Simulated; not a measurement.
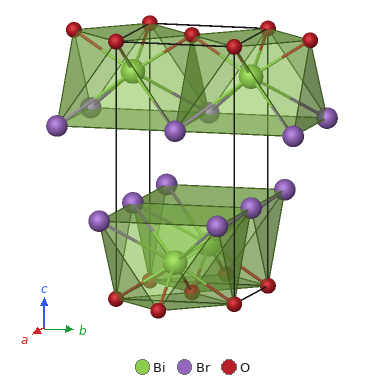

System: BiBrO, space group P4/nmm (No. 129). The picture shows the conventional cell.

The given structure:
```
CELL_PARAMETERS angstrom
3.90598 0.00000 0.00000
0.00000 3.90598 0.00000
0.00000 0.00000 8.28111
ATOMIC_POSITIONS crystal
Bi 0.00000 0.50000 0.15139
Bi 0.50000 0.00000 0.84861
Br 0.00000 0.50000 0.66216
Br 0.50000 0.00000 0.33784
O 0.00000 0.00000 0.00000
O 0.50000 0.50000 0.00000
```

Computed with an electronic-structure code: third-order Birch-Murnaghan fit to density functional energies at scaled volumes of the given relaxed cell, shape and atoms relaxed at each volume (as far as symmetry leaves them free); energies count from the fitted minimum; plane waves with PAW datasets, Γ-centred k mesh. Level: PBEsol, no spin polarisation.

| setting | value |
| --- | --- |
| wave cutoff | 420 eV |
| k mesh | 8×8×4 |
| occupations | Gaussian |
| smearing width | 0.02 eV |

Predict the energy above the minimum, pressure and gap on the k mesh against volume. The volume takes the values 18.530, 19.162, 19.794, 20.425, 21.057, 21.689, 22.321, 23.163 Å³/atom.

A third-order Birch–Murnaghan fit gives V0 = 21.09 Å³/atom, B0 = 15.3 GPa. The energy above the minimum is 32.8 meV/atom at volume 18.530 Å³/atom and 4.0 meV/atom at 23.163 Å³/atom; the lowest computed point is at volume 21.057 Å³/atom (0.1 meV/atom). The pressure goes from 5.70 GPa at volume 18.530 Å³/atom to −0.43 GPa at 23.163 Å³/atom, not monotonically, with a low of −0.49 GPa at 22.321 Å³/atom, and changes sign near 21.07 Å³/atom. The gap on the k mesh stays open and runs from 2.106 eV at volume 18.530 Å³/atom to 2.286 eV at 23.163 Å³/atom, with its least value, 2.058 eV, at 19.794 Å³/atom.

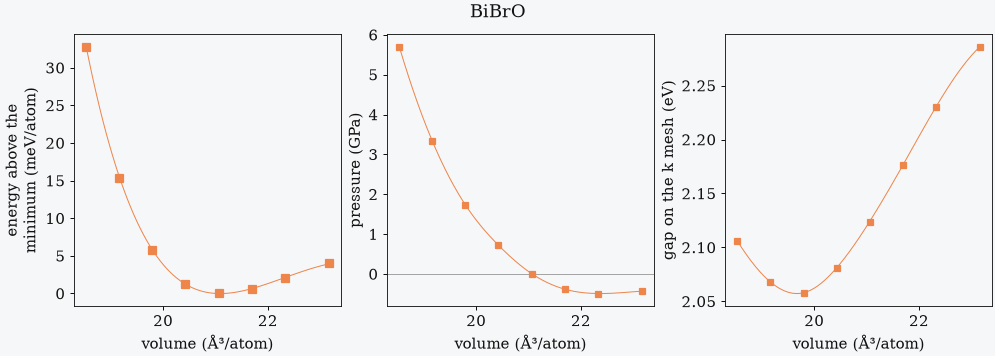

Note: pressure derivative unusual.

Wall time of the runs with 6 atoms in the input, where recorded: PBEsol fixed-volume relaxation (7 runs), 29 to 69 s each; PBEsol cell relaxation, 94 s. They ran on 2 threads of Intel Xeon Platinum 8259CL (Skylake/Cascade Lake) or Intel Xeon at 2.5 GHz (Skylake/Cascade Lake). Launch command: `dft run input.yaml --threads 2 --pin off --max-ram 5120MiB --backend cpu --events-out ev --progress --plain --runs-dir out`. This isn't a like-for-like benchmark. The hosts were shared, so the times are rough. The program was a development build.
